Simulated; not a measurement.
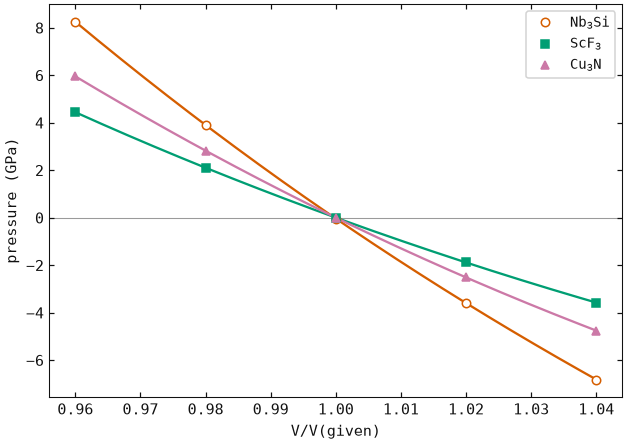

The plot gives the computed pressure against V/V(given), with one curve for each compound, for Cu₃N, Nb₃Si and ScF₃ (all in space group Pm-3m (No. 221)).

Calculation: plane-wave density functional theory, PAW datasets, Gaussian smearing 0.05 eV: equation of state, the given zero-pressure cell scaled in volume with shape and atoms relaxed (as far as symmetry leaves them free). Level: r2SCAN with D4, no spin polarisation.

- exact exchange fraction: 0
- fraction rule: fixed
- exchange screening: 0 1/Å
- wave cutoff: 500 eV

Settings that differ: Nb3Si: k mesh 6×6×6; ScF3: k mesh 6×6×6; Cu3N: k mesh 8×8×8; V(given) differs: Nb3Si 16.64 Å³/atom, ScF3 16.30 Å³/atom, Cu3N 13.44 Å³/atom.

For Nb₃Si: how does the pressure vary with V/V(given)?

It falls from 8.25 GPa at V/V(given) 0.96 to −6.82 GPa at 1.04, and changes sign near 1.00.

For ScF₃: how does the pressure vary with V/V(given)?

It falls from 4.44 GPa at V/V(given) 0.96 to −3.58 GPa at 1.04, and changes sign near 1.00.

Limits of the calculation: a gap on the mesh alone may be smaller or close between its points (Cu3N).

Cost: 15 of the runs behind this (inputs of 4 atoms) took 1.3 to 3.6 s of wall time each (median 1.5 s), on 4 threads of Arm Neoverse V1 or Arm Neoverse V2. Launch command: `dft run input.yaml --threads 4 --pin off --max-ram 8192MiB --backend cpu --events-out ev --progress --plain --runs-dir out`. The hosts were shared with other jobs. The program was a development build.
